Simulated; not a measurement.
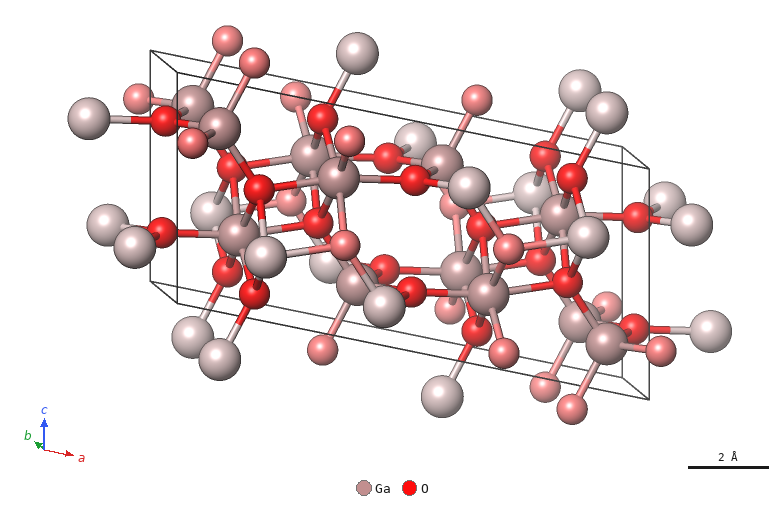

We look at a ball-and-stick model of the crystal slightly off an axis. The edges of the conventional unit cell are marked. The first bonded neighbours in the surrounding cells are also shown, in fainter colours.

Ga2O3, space group C2/m (No. 12), a = 12.455 Å, b = 3.084 Å, c = 5.878 Å, α = 90.00°, β = 103.70°, γ = 90.00°. The structure comes from a measured structure from the Crystallography Open Database. Earlier steps of the study, as a rule a relaxation of our own, may have changed the cell and positions, so they can lie some per cent off the listed ones. The program was used for an electronic-structure calculation on it.

This one geometry was computed with an electronic-structure code (DFT, plane waves, PAW) at four levels of theory: PBE, r2SCAN, PBEsol and PBE with spin-orbit coupling.

> Which level gives the highest pressure at this volume, and what does that say about its equilibrium volume?

Highest: PBE (0.0 GPa) and PBE with spin-orbit coupling (0.0 GPa), which points to the largest equilibrium volume. Lowest, with the smallest volume: r2SCAN (-8.0 GPa). Levels within 0.5 GPa of each other can't be told apart.

> How does the band gap change with the level of theory?

PBEsol: a gap of 1.91 eV, indirect; PBE: a gap of 2.01 eV, indirect; PBE with spin-orbit coupling: a gap of 2.01 eV, indirect; r2SCAN: a gap of 2.65 eV, indirect.

> Collect the results in a table.

| level | cutoff (eV) | k-mesh of the run's cell | gap (eV) | pressure (GPa) |
| --- | --- | --- | --- | --- |
| PBE | 420 | 10×10×6 | 2.01 | 0.0 |
| r2SCAN | 500 | 10×10×6 | 2.65 | -8.0 |
| PBEsol | 420 | 10×10×6 | 1.91 | -6.5 |
| PBE with spin-orbit coupling | 420 | 10×10×6 | 2.01 | 0.0 |

Gaps are taken on the k-mesh, the band path or extra points of each run.

Wall times with 10 atoms in the input: PBE single point, 2.6 min; PBEsol single point, 3 min; r2SCAN single point, 4.4 min; PBE single point with spin-orbit coupling, 6.9 min. They ran on 2 threads of Arm Neoverse V2. Launch command: `dft run input.yaml --threads 2 --pin off --max-ram 5120MiB --backend cpu --events-out ev --progress --plain --runs-dir out`. Each time covers all that its run computed. The hosts were shared, so the times are rough. The program was a development build.
